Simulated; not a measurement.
# Run report: C2H6O, single-point calculation

- system: C2H6O (molecule in a box, 9 atoms in the cell)
- method: DFT PBE, scalar-relativistic, plane waves, PAW, no spin polarisation

The structure derives from an entry of the Crystallography Open Database. It belongs to a series of runs on one base structure; here: the molecular layer at its places in the relaxed adsorbed structure. Figures and captions count atoms from 1; the log counts them from 0 in places.

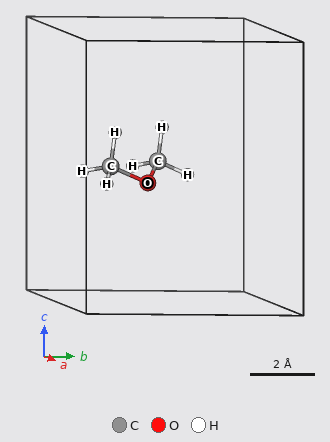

**Figure 1.** The structure (ball-and-stick view of the cell of the calculation, with the vacuum cut short, seen slightly off an axis). Near neighbours in the crystal (not all of them lie inside the picture): C has 3 H at 1.10 Å and 1 O at 1.43 to 1.44 Å; O has 2 C at 1.43 to 1.44 Å; H has 1 C at 1.10 Å.

Results in brief:

| quantity | value |
| --- | --- |
| outcome | converged |
| electrons treated | 20 |
| free energy | −1164.7386 eV |
| Fermi energy | −3.230 eV |
| gap on the k-point mesh | 4.63 eV |
| largest force (length of the vector) | 0.836 eV/Å |
| hardware | 4 threads of Arm Neoverse V1, 24 GiB of memory available, shared host |
| wall time | 4.4 s (CPU time 17 s) |
| peak memory | 1.1 GiB |

The input:
```yaml
crystal:
  lattice:
    - [6.8635347425, 0.0, 0.0]
    - [2.3322853993, 6.4551184325, 0.0]
    - [0.0, 0.0, 25.6015127516]
  atoms:
    - { symbol: C, position: [0.2235881076, 0.5433096124, 0.6450425992] }
    - { symbol: O, position: [0.426644074, 0.441286746, 0.623918347] }
    - { symbol: C, position: [0.5278416964, 0.2419016164, 0.6470062296] }
    - { symbol: H, position: [0.2354598014, 0.5600016484, 0.6876246252] }
    - { symbol: H, position: [0.119525468, 0.456213246, 0.6359121421] }
    - { symbol: H, position: [0.1641238245, 0.696896878, 0.6268468596] }
    - { symbol: H, position: [0.5400119765, 0.2595822568, 0.6895417569] }
    - { symbol: H, position: [0.6833207498, 0.1813301324, 0.6298726011] }
    - { symbol: H, position: [0.442681929, 0.1355618065, 0.6384596798] }
basis:
  ecutwfc: 420
kpoints:
  mp_grid: { grid: [3, 3, 1] }
hamiltonian:
  xc: pbe
scf:
  occupations: { method: gaussian, width: 0.1 }
output:
  forces: true
  eigenvalues: true
  write_density: true
  volumetric_format: npy
efield:
  axis: 3
  dipole_correction: true
  ramp_width: 0.04
```

Launched with:
```bash
dft run input.yaml --threads 4 --pin off --max-ram 12288MiB --backend cpu --events-out ev --progress --plain --runs-dir out
```

The program's output:
```
Engine: dft, aarch64-unknown-linux-gnu
Pseudopotentials: kind: paw
Pseudopotential: C, paw, valence charge 4, recommended cutoff 420 eV (normal), C.paw
Pseudopotential: O, paw, valence charge 6, recommended cutoff 420 eV (normal), O.paw
Pseudopotential: H, paw, valence charge 1, recommended cutoff 420 eV (normal), H.paw
Functional definition: PBE
  parameter kappa = 0.804
  parameter beta = 0.06672455060314922
  exchange = pbe_x(kappa = kappa, mu = beta*pi^2/3)
  correlation = pbe_c(beta = beta)
Crystal: 9 atoms, lattice volume = 1134.273 Å³
Basis set: ecut = 420 eV, 22219 PW (Γ), exchange–correlation on 96×96×360 points (8 copies of the dense FFT grid, shifted against one another)
Bands: 19, of which v1, the nominal top of the filled ones, is band 10 counted from 1 (9 counted from 0)
Symmetry: 1 space group operations
Space group: P1 (ITA 1), of the structure as read, at distance tolerance 1.0e-4 Å
k-points: 5 of 9 (time reversal used)
Non-local potential: C, projectors of the file, l = 0: 2, l = 1: 2, l = 2: 1
Non-local potential: O, projectors of the file, l = 0: 2, l = 1: 2, l = 2: 1
Non-local potential: H, projectors of the file, l = 0: 2, l = 1: 1
PAW form: soft (Blöchl's): semilocal exchange-correlation on the pseudo side does not see the compensation charge
PAW one-centre angular grid: C, 110 points (default); XC on 64 Gauss nodes
PAW one-centre angular grid: O, 110 points (default); XC on 64 Gauss nodes
PAW one-centre angular grid: H, 110 points (default); XC on 64 Gauss nodes
Initial density: superposition of atomic densities (neutral atoms: chi_scale 0, normalization atom), corrected by the library's trained network
Initial wavefunctions: pseudopotential atomic-orbital guess
Functional: x = pbe(κ = 0.804, μ = 0.2195149727645171), c = pbe(β = 0.06672455060314922)
SCF iter   1: F=—  HF=-1164.737373 eV  |F-HF|=—  |Δ(HF+E_count)|=         —  Δρ=1.76e-3  dr2=5.70e-2  ethr=1.77e-3  p=0.149 e·Å  D=2.37e-2 V/Å  ΔV_dip=-0.61 eV  dr2_dipole=1.59e-5  V_vac-E_F(+/−)=3.79/4.40 eV  ⟨swp⟩=9.6  Hψ=766  notcnv=0
efield: sawtooth ramp at fractional position 0.1367 (placed from the atoms, in the widest stretch of the axis that holds none; the zero of the levels goes with the place), width 0.0400; the density the first Hamiltonian is built on has a dipole p = 0.149 e·Å; the dipole correction subtracts the counter field D = 2.37e-2 V/Å, which shifts the + side's vacuum level by -0.61 eV against the − side's; the planar-averaged density in the ramp window peaks in size at 8.0e-7 e/Å³
preconditioner: auto → Resta (q_TF=auto, 1.392 Å⁻¹)  ε∞=1.2  [insulator: Δε(μ)=4.834 eV  Ē_g=11.067 eV  σ=0.100 eV  W_gap=1.00  n_scr=60 (ndim 8)  ℏωp=4.4 eV  f_vac=0.836  D(μ)=0.00/eV (n_scr^D=0)  ε∞_Penn≈1.2  vacuum switching on, ρ_ref=8.9e-3 e/Å³]
SCF iter   2: F=—  HF=-1164.734531 eV  |F-HF|=—  |Δ(HF+E_count)|=   2.84e-3  Δρ=1.23e-3  dr2=1.30e-2  ethr=2.85e-4  p=0.155 e·Å  D=2.48e-2 V/Å  ΔV_dip=-0.63 eV  dr2_dipole=3.40e-6  V_vac-E_F(+/−)=3.44/4.07 eV  ⟨swp⟩=2.4  Hψ=213  notcnv=0  defer=18
SCF iter   3: F=—  HF=-1164.736320 eV  |F-HF|=—  |Δ(HF+E_count)|=   1.79e-3  Δρ=4.32e-4  dr2=2.85e-3  ethr=6.52e-5  p=0.153 e·Å  D=2.44e-2 V/Å  ΔV_dip=-0.62 eV  dr2_dipole=9.05e-6  V_vac-E_F(+/−)=3.41/4.04 eV  ⟨swp⟩=2.0  Hψ=145  notcnv=0  defer=18
SCF iter   4: F=—  HF=-1164.738077 eV  |F-HF|=—  |Δ(HF+E_count)|=   1.76e-3  Δρ=1.65e-4  dr2=4.12e-4  ethr=1.43e-5  p=0.159 e·Å  D=2.53e-2 V/Å  ΔV_dip=-0.65 eV  dr2_dipole=6.29e-8  V_vac-E_F(+/−)=3.32/3.97 eV  ⟨swp⟩=2.0  Hψ=125  notcnv=0  defer=18
SCF iter   5: F=—  HF=-1164.738539 eV  |F-HF|=—  |Δ(HF+E_count)|=   4.62e-4  Δρ=3.86e-5  dr2=1.47e-5  ethr=2.06e-6  p=0.159 e·Å  D=2.54e-2 V/Å  ΔV_dip=-0.65 eV  dr2_dipole=4.73e-8  V_vac-E_F(+/−)=3.28/3.93 eV  ⟨swp⟩=2.0  Hψ=120  notcnv=0  defer=18
SCF iter   6: F=—  HF=-1164.738591 eV  |F-HF|=—  |Δ(HF+E_count)|=   5.12e-5  Δρ=9.68e-6  dr2=8.85e-7  ethr=7.33e-8  p=0.159 e·Å  D=2.53e-2 V/Å  ΔV_dip=-0.65 eV  dr2_dipole=1.32e-8  V_vac-E_F(+/−)=3.27/3.91 eV  ⟨swp⟩=2.6  Hψ=133  notcnv=0  defer=19
SCF iter   7: F=-1164.738593 eV  HF=-1164.738593 eV  |F-HF|=4.08e-8  |Δ(HF+E_count)|=   2.51e-6  Δρ=2.23e-6  dr2=5.17e-8  ethr=5.00e-10  p=0.159 e·Å  D=2.53e-2 V/Å  ΔV_dip=-0.65 eV  dr2_dipole=4.71e-10  V_vac-E_F(+/−)=3.26/3.91 eV  ⟨swp⟩=16.8  Hψ=728  notcnv=0
SCF 1 converged in 7 iterations: F = -1164.738593 eV  dr2 = 5.17e-8
  greatest PAW one-centre occupation: 0.860 electrons in one spin orbital (limit 2), on the O atom at site 1 (counted from 0), in its partial waves of l = 0
```

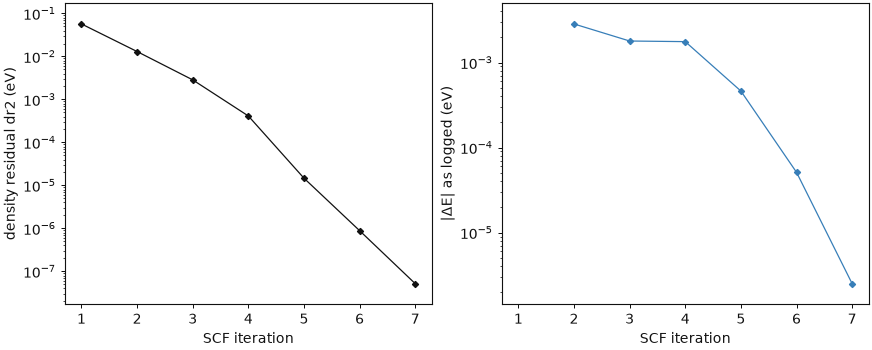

**Figure 2.** Convergence of the self-consistent field: density residual dr2 and size of the energy change against the SCF iteration. The residual falls at every step.

```
SCF converged after 7 iterations
Free energy (F): -1164.738593 eV
Harris-Foulkes:  -1164.738593 eV  (|F-HF|=4.08e-8)
Internal energy: -1164.738593 eV  (E = F + TS)
E sigma→0 (E₀):  -1164.738593 eV
Fermi energy:    -3.230383 eV
Dipole field:    D = 0.025343 V/Å  (p = 0.158862 e·Å, saw-weighted, corrected)
Work function:   Φ+ = 3.2640 eV   Φ− = 3.9128 eV
Levels:          The Fermi level and band energies are counted from a zero that moves with the ramp; work functions are not
--- Per-component energies (eV) ---
  E_band       = -245.103055
  E_kinetic    = 439.011516
  E_local      = -4705.565091  (includes V_loc(G=0)·N_el)
  E_nonlocal   = 112.251426
  E_hartree    = 2121.812913
  E_xc         = -222.744233
  E_vxc        = -281.086299  (∫ρ·V_xc dr)
  E_paw        = -360.161876  (= ΣΔE_a)
  E_vpaw       = -53.533086  (= ΣTr[D̂ρ^β])
  E_aug_tail   = -0.005912  (compensation charges beyond the density's cutoff)
  E_efield     = 0.002013  (sawtooth field / dipole correction)
  E_vefield    = 0.208172  (∫n·V_field dr)
  E_ewald      = 1450.660649
  E_smearing   = -0.000000  (= −TS)
  E_closure    = -0.000000  (closes the sum)
  Σ components = -1164.738593   (vs F -1164.738593, Δ=0.00e0)
--- Forces (eV/Å), atoms counted from 1 ---
  atom   1  C      0.70307422    -0.40115014    -0.20973347
  atom   2  O     -0.15060649    -0.07629963     0.07489609
  atom   3  C     -0.14836981     0.76486818    -0.23231529
  atom   4  H     -0.19516455     0.05195342     0.10688092
  atom   5  H     -0.11831555    -0.01817000     0.08056587
  atom   6  H      0.00215445    -0.02829980    -0.00244906
  atom   7  H     -0.00954051    -0.17835305     0.11831577
  atom   8  H     -0.03255529    -0.00028559    -0.00127449
  atom   9  H     -0.05059102    -0.11418462     0.06490943
  max |Σ_I F_I| component: 2.04e-4 eV/Å
--- Band table (eV; the first three rows and the last of 5) ---
  k-point 0: bands = ["-25.2207", "-17.4754", "-15.3719", "-11.2712", "-11.1328", "-11.0532", "-9.3780", "-8.8482", "-7.2428", "-5.5576", "-0.9171", "-0.0352", "0.2891", "0.7088", "0.9168", "1.0556", "1.7097", "1.9818", "2.1150"]
  k-point 1: bands = ["-25.2207", "-17.4783", "-15.3665", "-11.2740", "-11.1223", "-11.0566", "-9.3747", "-8.8774", "-7.2376", "-5.5504", "-0.5411", "0.3167", "0.4221", "0.6948", "1.2365", "1.3001", "1.3925", "1.5864", "1.8632"]
  k-point 2: bands = ["-25.2207", "-17.4784", "-15.3664", "-11.2736", "-11.1222", "-11.0569", "-9.3749", "-8.8770", "-7.2379", "-5.5503", "-0.5427", "0.3174", "0.4124", "0.6943", "1.2389", "1.2996", "1.3785", "1.6072", "1.8646"]
  k-point 4: bands = ["-25.2207", "-17.4792", "-15.3651", "-11.2728", "-11.1203", "-11.0659", "-9.3694", "-8.8734", "-7.2385", "-5.5460", "-0.0955", "0.3856", "0.4890", "0.9599", "1.2335", "1.3517", "1.3774", "1.6926", "1.7064"]
```

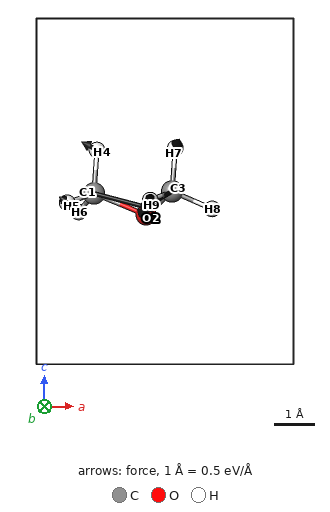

**Figure 3.** Forces on the atoms as black arrows (ball-and-stick view of the cell of the calculation, with the vacuum cut short, along the b axis; atoms are numbered from 1 in the order of the input); the smallest are left out. The largest act on C1 (0.84 eV/Å); C3 (0.81 eV/Å). The geometry is not a stationary point of this energy.
